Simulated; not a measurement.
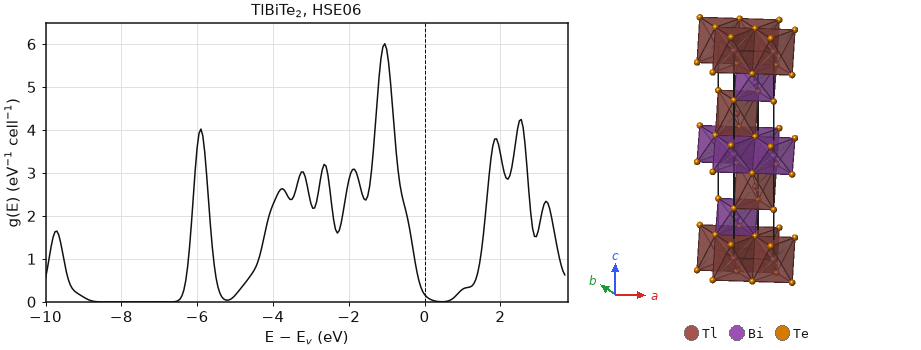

Density of states, beside the structure. Energies are counted from the top of the valence band. The curve is built from the levels of the k mesh with Gaussians 0.4 eV wide, which also blur the band edges.

System: TlBiTe₂, space group R-3m, 4 atoms in the cell, uniaxial (z) strain +3.1%; a = 8.59 Å, b = 8.59 Å, c = 8.59 Å, α = 30.73°, β = 30.73°, γ = 30.73°.

Level of theory: DFT, HSE06, plane waves, PAW, no spin polarisation, 4×4×4 k mesh, 420 eV cutoff.

Question: Is there a gap at the Fermi level, and how wide?

Answer: There is a gap; over the k points computed it is 0.93 eV (direct among those points).

Question: How wide is the upper valence band?

Answer: The upper group of valence states starts about 6.0 eV under the valence-band top, with a gap beneath it; it holds about 14 electrons a cell.

Question: Where is the tallest peak of the filled states in the window?

Answer: Within the window shown, the tallest peak of the filled states lies 1.0 eV under the valence-band top, at about 6 states per eV and cell.

Spin-orbit coupling is left out, which matters for Bi and others.

Timing: the HSE06 single point behind this (4 atoms in its input) took 2.8 min of wall time on 4 threads of AMD EPYC 7R43 (Zen 3). The command was `dft run input.yaml --threads 4 --pin off --max-ram 4608MiB --backend cpu --events-out ev --progress --plain --runs-dir out`. The host was shared, and the program was a development build.
